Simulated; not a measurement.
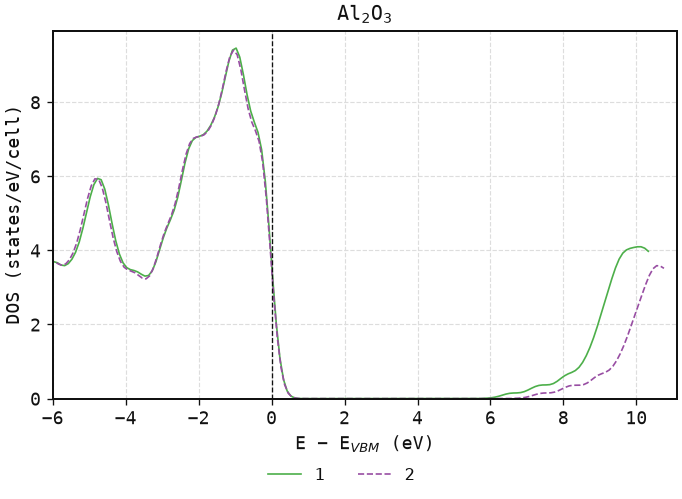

Total densities of states of Al2O3, space group R-3 (No. 148), 10 atoms in the primitive cell (a = 4.798 Å, c = 13.388 Å (hexagonal axes)), by two methods on the same cell. The DOS curves are built from the levels of the k mesh with Gaussians 0.55 eV wide, which also blur the band edges; ripples of that width can come from the mesh. Each is counted from its own valence-band top.

Which curve is which? The methods: r2SCAN, PBE.

1 is PBE; 2 is r2SCAN. PBE gives a gap of 6.06 eV and r2SCAN gives a gap of 6.93 eV.

Settings. PBE: built-in PAW, no spin polarisation, no spin-orbit coupling, 7×7×7 k mesh, 420 eV cutoff, Fermi-Dirac smearing of 0.05 eV. r2SCAN: built-in PAW, no spin polarisation, no spin-orbit coupling, 7×7×7 k mesh, 500 eV cutoff, Fermi-Dirac smearing of 0.05 eV.

Gaps are the smallest over all k points computed. The cell is at 8 GPa in PBE and 1 GPa in r2SCAN. LDA, GGA and most meta-GGA functionals understate gaps. The usual form of Al2O3 is corundum. r2SCAN: the PAW data sets were made with another functional.

Wall times with 10 atoms in the input: PBE band structure, 12 s; r2SCAN band structure, 24 s. They ran on 4 threads of Intel Xeon at 2.5 GHz (Skylake/Cascade Lake). Each time covers all that its run computed. The hosts were shared with other jobs. The program was a development build.
